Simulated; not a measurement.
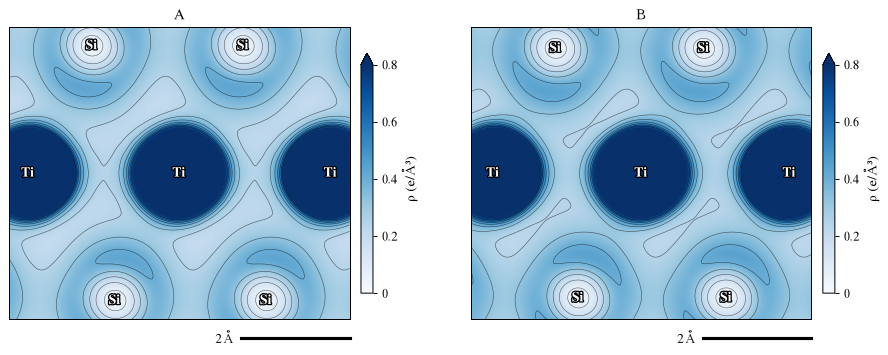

TiSi. The valence charge density (pseudo) of two cells that differ in size, on the (011̄) plane of each (indices in the axes of the calculation cell), at one length scale and on one colour scale: A has 14.6 Å³ an atom and B 13.8.

The calculation used Kohn-Sham DFT of a periodic cell, PBEsol, built-in PAW.

The density is the valence pseudo-density of a PAW calculation; it isn't the true density close to the nuclei.

The larger cell:

```
CELL_PARAMETERS angstrom
1.81618 -2.11762 0.00000
1.81618 2.11762 0.00000
0.00000 0.00000 3.80393
ATOMIC_POSITIONS crystal
Ti 0.50000 0.50000 0.00000
Si 0.00000 0.00000 0.50000
```

The smaller cell: a = 2.733 Å, b = 2.733 Å, c = 3.726 Å, α = 90.00°, β = 90.00°, γ = 98.76°.

What changes from the larger cell to the smaller?

From the larger cell to the smaller, the shortest Ti–Si contact goes from 2.63 to 2.58 Å, and the density at its midpoint from 0.29 to 0.31 e/Å³; Ti–Ti goes from 2.79 to 2.73 Å, and the density at its midpoint from 0.24 to 0.26 e/Å³; the pressure goes from −4.3 to 4.8 GPa.

Wall-clock times with 2 atoms in the input: PBEsol single point, 3.8 s; PBEsol band structure, 6.1 s. They ran on one thread of Intel Xeon at 2.3 GHz. The times give a sense of scale, and aren't a controlled comparison. The hosts were shared with other jobs. The program was a development build.
